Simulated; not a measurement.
# Mending a single-point calculation on AlAs

System: AlAs (P6₃mc, 4 atoms in the cell).
Method of run 1: DFT, PBE, plane waves, PAW, Ueff = 20 eV on As p, no spin polarisation.

The structure derives from a Materials Project entry. Some settings of this run were made unusual or wrong on purpose. Text and figures count atoms from 1; the logs count them from 0 in places.

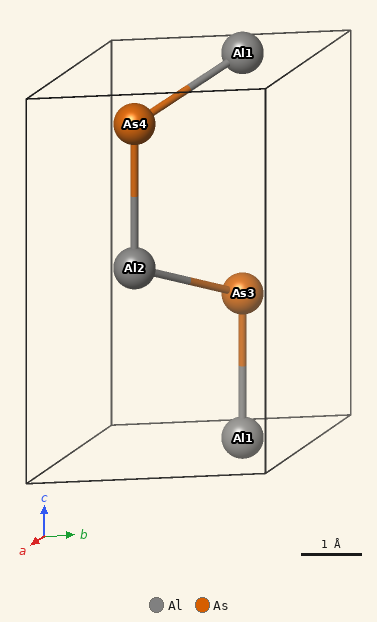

The structure as given in the input (ball-and-stick view of the cell of the calculation, seen slightly off an axis; atoms are numbered from 1 in the order of the input). Near neighbours in the crystal (not all of them lie inside the picture): Al has 4 As at 2.48 to 2.49 Å; As has 4 Al at 2.48 to 2.49 Å.

The input, run 1:
```yaml
crystal:
  lattice:
    - [4.0416538549, 0.0, 0.0]
    - [-2.0208269274, 3.5001749116, 0.0]
    - [0.0, 0.0, 6.6411715302]
  atoms:
    - { symbol: Al, position: [0.3333333333, 0.6666666667, 0.0006951207] }
    - { symbol: Al, position: [0.6666666667, 0.3333333333, 0.5006951207] }
    - { symbol: As, position: [0.3333333333, 0.6666666667, 0.3753048793] }
    - { symbol: As, position: [0.6666666667, 0.3333333333, 0.8753048793] }
basis:
  ecutwfc: 420
kpoints:
  mp_grid: { grid: [12, 12, 4] }
hamiltonian:
  xc: pbe
  hubbard: { sites: [{ species: As, l: p, u_eff: 20.0 }] }
scf:
  occupations: { method: gaussian, width: 0.02 }
  max_iter: 50
output:
  forces: true
  eigenvalues: true
  stress: true
```

Launched with:
```bash
dft run input.yaml --threads 1 --pin off --max-ram 2560MiB --backend cpu --events-out ev --progress --plain --runs-dir out
```

Hardware: 1 thread of Arm Neoverse V1, 24 GiB of memory available, shared host.

Output, shortened to warnings, some set-up lines, iterations and results (run 1):
```
Basis set: ecut = 420 eV, 1811 PW (Γ), exchange–correlation on 60×60×90 points (8 copies of the dense FFT grid, shifted against one another)
Symmetry: 12 space group operations
k-points: 57 of 576 (time reversal used)
Initial density: superposition of atomic densities (chi_scale 0.1, normalization cell, long waves of neutral atoms under a Hubbard term (reshape's long-wave potential 0.00 eV rms, cloud 2.40 Å wide))
[...]
SCF iter   1: F=—  HF=-10759.445355 eV  |F-HF|=—  |Δ(HF+E_count)|=         —  Δρ=3.50e-2  dr2=1.32e0  ethr=3.10e-3  ⟨swp⟩=6.1  Hψ=6165  notcnv=0
SCF iter   2: F=—  HF=-10761.943248 eV  |F-HF|=—  |Δ(HF+E_count)|=    2.50e0  Δρ=3.03e-2  dr2=1.44e0  ethr=3.10e-3  ⟨swp⟩=2.1  Hψ=2163  notcnv=0
SCF iter   3: F=—  HF=-10764.458175 eV  |F-HF|=—  |Δ(HF+E_count)|=    2.51e0  Δρ=2.22e-2  dr2=9.28e-1  ethr=3.10e-3  ⟨swp⟩=4.5  Hψ=2361  notcnv=0  defer=24
SCF iter   4: F=—  HF=-10764.516795 eV  |F-HF|=—  |Δ(HF+E_count)|=   5.86e-2  Δρ=1.13e-2  dr2=2.47e-1  ethr=2.58e-3  ⟨swp⟩=2.0  Hψ=1930  notcnv=0
SCF iter   5: F=—  HF=-10764.599021 eV  |F-HF|=—  |Δ(HF+E_count)|=   8.22e-2  Δρ=3.33e-3  dr2=1.74e-2  ethr=6.85e-4  ⟨swp⟩=3.1  Hψ=2257  notcnv=0
SCF iter   6: F=—  HF=-10764.616774 eV  |F-HF|=—  |Δ(HF+E_count)|=   1.78e-2  Δρ=7.72e-4  dr2=7.50e-4  ethr=4.82e-5  ⟨swp⟩=3.9  Hψ=2990  notcnv=0
SCF iter   7: F=—  HF=-10764.618575 eV  |F-HF|=—  |Δ(HF+E_count)|=   1.80e-3  Δρ=1.82e-4  dr2=3.72e-5  ethr=2.08e-6  ⟨swp⟩=2.1  Hψ=2035  notcnv=0
SCF iter   8: F=—  HF=-10764.618683 eV  |F-HF|=—  |Δ(HF+E_count)|=   1.08e-4  Δρ=3.28e-5  dr2=1.67e-6  ethr=1.03e-7  ⟨swp⟩=2.0  Hψ=1796  notcnv=0
SCF iter   9: F=-10764.618688 eV  HF=-10764.618688 eV  |F-HF|=1.00e-7  |Δ(HF+E_count)|=   5.43e-6  Δρ=7.34e-6  dr2=6.19e-8  ethr=2.78e-10  ⟨swp⟩=4.6  Hψ=6677  notcnv=0
SCF 1 converged in 9 iterations: F = -10764.618688 eV  dr2 = 6.19e-8
SCF converged after 9 iterations
Free energy (F): -10764.618688 eV
Harris-Foulkes:  -10764.618688 eV  (|F-HF|=1.00e-7)
Internal energy: -10764.618688 eV  (E = F + TS)
E sigma→0 (E₀):  -10764.618688 eV
Fermi energy:    4.236833 eV
--- Per-component energies (eV) ---
  E_band       = -535.693576
  E_kinetic    = 263.570948
  E_local      = -4345.532626  (includes V_loc(G=0)·N_el)
  E_nonlocal   = -1326.842312
  E_hartree    = 2346.636596
  E_xc         = -240.594566
  E_vxc        = -220.389764  (∫ρ·V_xc dr)
  E_hubbard    = 19.689218  (on-site DFT+U / exact-exchange correction)
  E_vhub       = -55.797227  (the Hubbard potential's part of the band-sum identity)
  E_paw        = -4604.634119  (= ΣΔE_a)
  E_vpaw       = 456.029526  (= ΣTr[D̂ρ^β])
  E_aug_tail   = 0.000014  (compensation charges beyond the density's cutoff)
  E_ewald      = -2876.911840
  E_smearing   = -0.000000  (= −TS)
  E_closure    = -0.000000  (closes the sum)
  Σ components = -10764.618688   (vs F -10764.618688, Δ=0.00e0)
--- Forces (eV/Å), atoms counted from 1 ---
  atom   1  Al    -0.00000000     0.00000000    -0.09769207
  atom   2  Al     0.00000000    -0.00000000    -0.09769207
  atom   3  As     0.00000000    -0.00000000     0.09746265
  atom   4  As    -0.00000000     0.00000000     0.09746265
  max |Σ_I F_I| component: 4.59e-4 eV/Å
--- Stress (GPa, compression-positive) ---
       -6.736477       0.000000       0.000000
       -0.000000      -6.736477      -0.000000
        0.000000      -0.000000      -8.934955
  P = ⅓ Tr σ = -7.4693 GPa (-74.693 kbar)
Occupation matrices written to [file]
```

### What went wrong, and how is the input to be mended?

The input was spoiled on purpose: an enormous or negative U (`hamiltonian.hubbard`). Such a U lies far outside the physical range. The run converged all the same; its numbers are those of the faulty input and shouldn't be used.

A run of the same system that converges differs from this input as follows (lines with − go, lines with + come):
```diff
-  hubbard: { sites: [{ species: As, l: p, u_eff: 20.0 }] }
-  max_iter: 50
```

Output, shortened to warnings, some set-up lines, iterations and results (run 2):
```
Basis set: ecut = 420 eV, 1811 PW (Γ), exchange–correlation on 60×60×90 points (8 copies of the dense FFT grid, shifted against one another)
Symmetry: 12 space group operations
k-points: 57 of 576 (time reversal used)
Initial density: superposition of atomic densities (neutral atoms: chi_scale 0, normalization atom), corrected by the library's trained network
[...]
SCF iter   1: F=—  HF=-10789.210931 eV  |F-HF|=—  |Δ(HF+E_count)|=         —  Δρ=1.44e-3  dr2=3.56e-3  ethr=1.77e-3  ⟨swp⟩=6.2  Hψ=6187  notcnv=0
SCF iter   2: F=—  HF=-10789.209867 eV  |F-HF|=—  |Δ(HF+E_count)|=   1.06e-3  Δρ=7.66e-4  dr2=1.02e-3  ethr=9.89e-6  ⟨swp⟩=1.9  Hψ=2006  notcnv=0
SCF iter   3: F=—  HF=-10789.209837 eV  |F-HF|=—  |Δ(HF+E_count)|=   3.00e-5  Δρ=1.76e-4  dr2=3.88e-5  ethr=2.83e-6  ⟨swp⟩=2.0  Hψ=1934  notcnv=0
SCF iter   4: F=—  HF=-10789.209865 eV  |F-HF|=—  |Δ(HF+E_count)|=   2.73e-5  Δρ=8.49e-5  dr2=1.35e-5  ethr=1.08e-7  ⟨swp⟩=2.0  Hψ=2280  notcnv=0
SCF iter   5: F=—  HF=-10789.209866 eV  |F-HF|=—  |Δ(HF+E_count)|=   1.23e-6  Δρ=3.52e-5  dr2=2.25e-6  ethr=3.75e-8  ⟨swp⟩=2.0  Hψ=2262  notcnv=0
SCF iter   6: F=-10789.209867 eV  HF=-10789.209867 eV  |F-HF|=1.37e-7  |Δ(HF+E_count)|=   1.09e-6  Δρ=7.41e-6  dr2=7.86e-8  ethr=2.78e-10  ⟨swp⟩=3.0  Hψ=5262  notcnv=0
SCF 1 converged in 6 iterations: F = -10789.209867 eV  dr2 = 7.86e-8
SCF converged after 6 iterations
Free energy (F): -10789.209867 eV
Harris-Foulkes:  -10789.209867 eV  (|F-HF|=1.37e-7)
Internal energy: -10789.209867 eV  (E = F + TS)
E sigma→0 (E₀):  -10789.209867 eV
Fermi energy:    6.930581 eV
--- Per-component energies (eV) ---
  E_band       = -544.922254
  E_kinetic    = 251.625825
  E_local      = -4285.009052  (includes V_loc(G=0)·N_el)
  E_nonlocal   = -1320.108977
  E_hartree    = 2284.588298
  E_xc         = -237.312543
  E_vxc        = -215.720332  (∫ρ·V_xc dr)
  E_paw        = -4606.081591  (= ΣΔE_a)
  E_vpaw       = 455.105242  (= ΣTr[D̂ρ^β])
  E_aug_tail   = 0.000013  (compensation charges beyond the density's cutoff)
  E_ewald      = -2876.911840
  E_smearing   = -0.000000  (= −TS)
  E_closure    = -0.000000  (closes the sum)
  Σ components = -10789.209867   (vs F -10789.209867, Δ=0.00e0)
--- Forces (eV/Å), atoms counted from 1 ---
  atom   1  Al    -0.00000000     0.00000000     0.00179501
  atom   2  Al     0.00000000    -0.00000000     0.00179501
  atom   3  As    -0.00000000     0.00000000    -0.00180342
  atom   4  As     0.00000000    -0.00000000    -0.00180342
  max |Σ_I F_I| component: 1.68e-5 eV/Å
--- Stress (GPa, compression-positive) ---
        0.013503      -0.000000       0.000000
       -0.000000       0.013503       0.000000
       -0.000000       0.000000       0.023410
  P = ⅓ Tr σ = 0.0168 GPa (0.168 kbar)
```

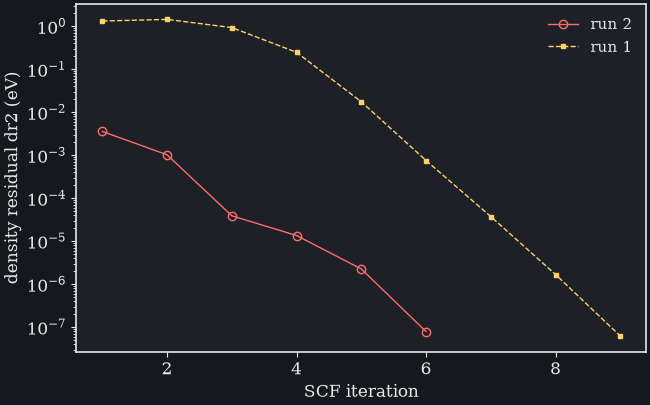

Convergence of the two runs: density residual dr2 against the SCF iteration. Run 2 takes 6 iterations in all, and run 1 takes 9.

The two runs side by side:

| quantity | run 1 | run 2 |
| --- | --- | --- |
| outcome | converged | converged |
| free energy per atom (eV) | −2691.1547 | −2697.3025 |
| gap on the mesh (eV) | 5.79 | 1.70 |
| pressure (GPa) | −7.47 | 0.02 |
| largest force (eV/Å) | 0.098 | 0.002 |
| SCF iterations | 9 | 6 |
| irreducible k-points | 57 | 57 |
| plane waves at Γ | 1811 | 1811 |
| wall time (shared host) | 14 s | 8.6 s |

The total energies belong to different models, so their difference says nothing on which is more stable or more accurate. The gap on the mesh goes from 5.79 to 1.70 eV. The pressure goes from −7.47 to 0.02 GPa. The largest force goes from 0.098 to 0.002 eV/Å. U penalises partly filled orbitals: filled states of the shell move down and empty ones up, so the larger U gives the wider gap. The SCF takes 6 iterations against 9. On the same kind of shared host run 2 took about 0.62 times as long. The two runs start from different initial densities, which also moves the count.
